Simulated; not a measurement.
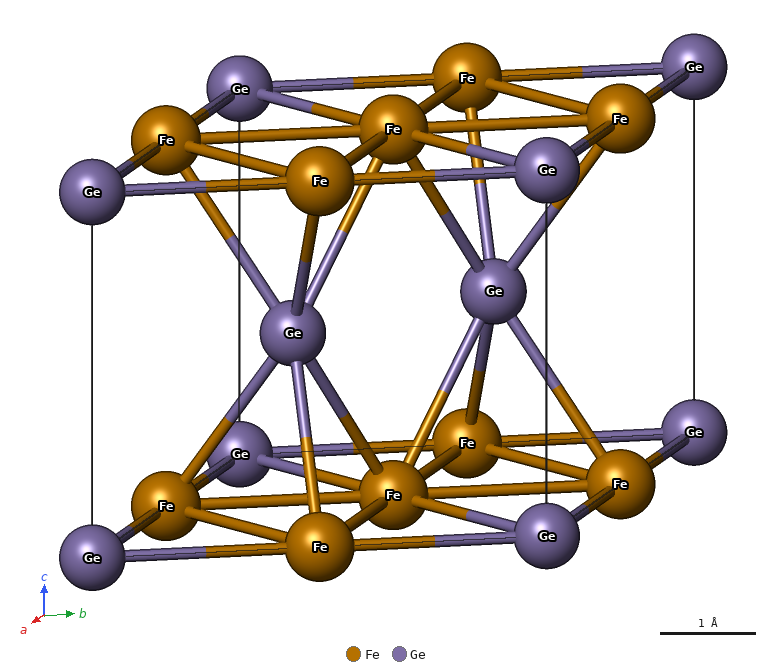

Structure drawing (ball-and-stick), viewed slightly off an axis. The wireframe shows the conventional unit cell. Cell: a = 4.90 Å, b = 4.90 Å, c = 3.98 Å, α = 90.00°, β = 90.00°, γ = 120.00°.

Starting structure: a structure listed in the Materials Project. Earlier steps of the study, as a rule a relaxation of our own, may have changed the cell and positions, so they can lie some per cent off the listed ones. A calculation with the program used it as input.

Explain the picture.

Answer. Its composition is FeGe. It belongs to space group P6/mmm (No. 191) and has a primitive hexagonal lattice. In the cell are 3 Fe, 3 Ge, which makes 3 formula units. Every Fe atom has six Ge and four Fe (about 2.4 Å to Ge, 2.4 Å to Fe) as neighbours. Each Ge has six Fe at about 2.4 Å. The bonds build a three-dimensional framework.

Results below were computed with an electronic-structure code, DFT PBEsol, scalar-relativistic, plane waves, PAW; the settings were a kinetic-energy cutoff of 420 eV, Brillouin-zone sampling on a 12×12×10 mesh, Gaussian smearing of 0.1 eV, collinear spins.

Which atoms carry magnetic moments in this run, and how do they order?

Answer. The state reached is ferromagnetic. Sizes: Fe 1.3 μB; net moment 3.8 μB in the run's cell of 6 atoms.

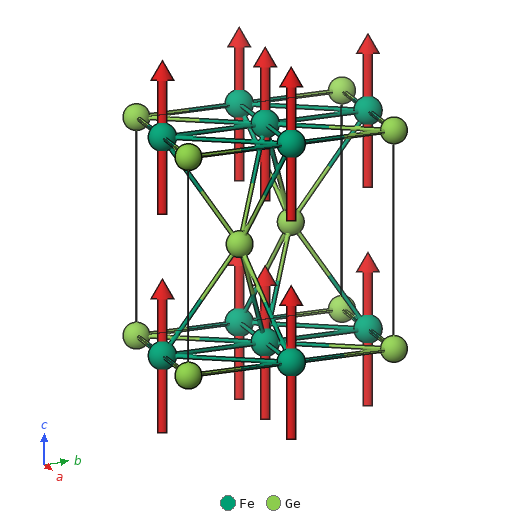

Site moments above 0.25 μB as arrows, small induced ones on non-metal atoms left out (red along the largest or up, blue against, purple across). The run's cell of 6 atoms is drawn.

Does it come out as a metal, or with a gap?

Answer. No gap: in this calculation bands cross the Fermi level.

How are the electrons shared out in a Bader analysis?

Answer. Fe -0.03 e; Ge +0.03 e.

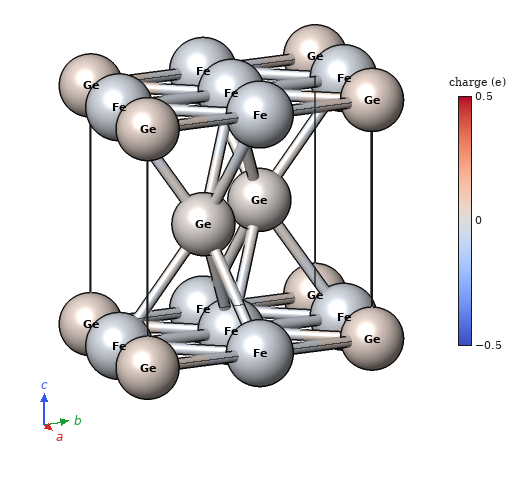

The atoms coloured by those charges. The run's cell of 6 atoms is drawn.

Does this geometry sit at a stationary point of the energy?

Answer. Yes. All forces vanish to within 0.01 eV/Å. The pressure is 0.0 GPa, close to zero.

A run of the calculation behind this (6 atoms in its input, 3 SCF iterations) took 70 s of wall time on 2 threads of Intel Xeon 6975P-C (Granite Rapids), with a peak memory of 1.4 GiB. Launch command: `dft run input.yaml --threads 2 --pin off --max-ram 5120MiB --backend cpu --events-out ev --progress --plain --runs-dir out`. The host was shared, so the time is rough. The program was a development build.
